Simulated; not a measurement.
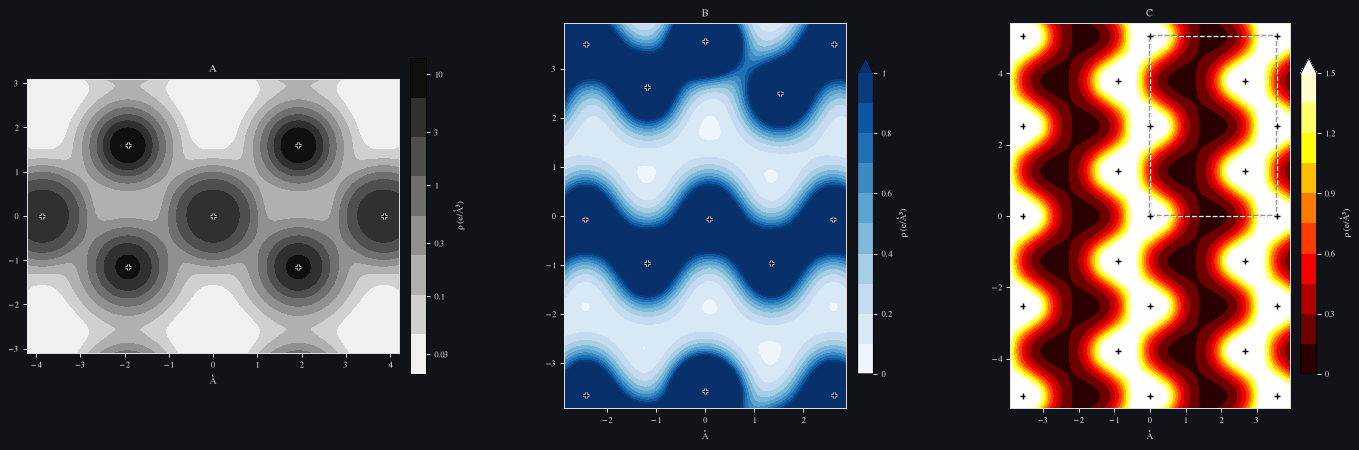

The valence charge density (pseudo) of 3 systems, each on a plane through atoms (crosses mark nuclei in the plane).

All numbers below come from an electronic-structure code, DFT PBE, scalar-relativistic, plane waves, PAW.

System 1: YOF, the (010) plane of the conventional cell. Space group P4/nmm; a cell that goes back to a database of computed crystals (as listed there, or changed since), not necessarily the ambient phase.

```xyz
6
Lattice="3.8598 0.0000 0.0000 0.0000 3.8598 0.0000 0.0000 0.0000 5.4997" Properties=species:S:1:pos:R:3 pbc="T T T"
Y     1.9299    0.0000    3.9024
Y     0.0000    1.9299    1.5973
O     0.0000    0.0000    2.7499
O     1.9299    1.9299    2.7499
F     1.9299    1.9299    0.0000
F     0.0000    0.0000    0.0000
```

System 2: C, the (011) plane of the conventional cell. Space group Fd-3m.

```
CELL_PARAMETERS angstrom
3.57147 0.00000 0.00000
0.00000 3.57147 0.00000
0.00000 0.00000 3.57147
ATOMIC_POSITIONS crystal
C 0.50000 0.00000 0.00000
C 0.00000 0.50000 0.00000
C 0.00000 0.00000 0.50000
C 0.50000 0.50000 0.50000
C 0.75000 0.25000 0.25000
C 0.25000 0.75000 0.25000
C 0.25000 0.25000 0.75000
C 0.75000 0.75000 0.75000
```

System 3: C15N (cell with a defect), the (11̄0) plane of the calculation cell. The program warned that a starting moment wasn't kept; spin-polarised, but the moments vanished.

Which map belongs to which system?

Panel A is system 1, YOF: the plane holds Y, O and F. Y–O (2.25 Å): ρ at the midpoint is about 0.47 e/Å³. Panel B is system 3, C15N: the plane holds N and C. C–C (1.49 Å): the density is about 1.8 e/Å³ at the midpoint. Panel C is system 2, C: the plane holds C. C–C (1.55 Å): ρ is about 1.6 e/Å³ halfway.

Wall time of the runs: PBE cell relaxation (2 runs, 2 to 6 atoms), 3.3 to 21 s each on 1 to 2 threads; PBE relaxation (16 atoms), 46 s on 2 threads. They ran on various Arm Neoverse and Intel Xeon processors. Launch command of the longest: `dft run input.yaml --threads 2 --pin off --max-ram 5120MiB --backend cpu --events-out ev --progress --plain --runs-dir out`. The times give a sense of scale, and aren't a controlled comparison. The hosts were shared, so the times are rough. The program was a development build.
